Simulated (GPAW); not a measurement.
System: LiF (space group Fm-3m).

Computed with GPAW 26.7.0: PAW DFT in plane waves, on a grid or in atomic orbitals, no spin polarisation; energies at scaled volumes of the given cell, shape and fractions fixed, counted from the fit's minimum, third-order Birch-Murnaghan fit. All runs: no spin polarisation.

k mesh 11×11×11; occupations Fermi–Dirac; smearing width 0.05 eV; wave cutoff 800 eV.

Settings that differ: PBE: potentials GPAW-PAW-data-sets-(gpaw-data-1.2.1); LDA: potentials GPAW-PAW-data-sets-(gpaw-data-1.2.1); PBEsol: potentials PAW-data-sets-made-by gpaw-setup-for-the-functional; r2SCAN: potentials GPAW-PAW-data-sets-(gpaw-data-1.2.1).

Describe the result: the energy against volume, with one curve for each functional. The cases: PBE; LDA; PBEsol; r2SCAN.

The fitted equilibrium volumes, smallest first, are LDA 7.777, PBEsol 8.102, r2SCAN 8.212, PBE 8.581 Å³/atom. The fitted bulk moduli, smallest first, are PBE 71.3, PBEsol 73.1, r2SCAN 75.9, LDA 85.7 GPa.

PBE:
```tsv
volume (Å³/atom)	energy (meV/atom)
7.6790	25.33
7.8424	16.40
8.0058	9.61
8.1692	4.76
8.3326	1.67
8.4959	0.19
8.6593	0.16
```

LDA:
```tsv
volume (Å³/atom)	energy (meV/atom)
7.6790	0.34
7.8424	0.15
8.0058	1.71
8.1692	4.86
8.3326	9.45
8.4959	15.31
8.6593	22.33
```

PBEsol:
```tsv
volume (Å³/atom)	energy (meV/atom)
7.6790	5.51
7.8424	2.01
8.0058	0.27
8.1692	0.12
8.3326	1.43
8.4959	4.03
8.6593	7.82
```

r2SCAN:
```tsv
volume (Å³/atom)	energy (meV/atom)
7.6790	9.09
7.8424	4.24
8.0058	1.28
8.1692	0.05
8.3326	0.41
8.4959	2.21
8.6593	5.31
```

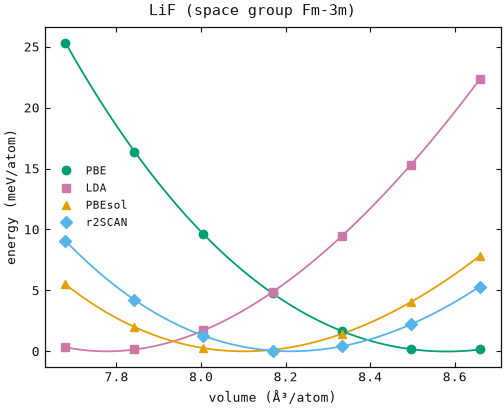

Caveats: the fit and the printed pressures may not fully agree, or the minimum may lie near the end of the range.

Wall times with 2 atoms in the input: PBE equation of state, 73 s; LDA equation of state, 99 s; PBEsol equation of state, 1.9 min; r2SCAN equation of state, 4.5 min. They ran on one thread of Arm Neoverse N1 or Intel Xeon Platinum 8259CL (Skylake/Cascade Lake). Each time covers all that its run computed. The hosts were shared with other jobs.
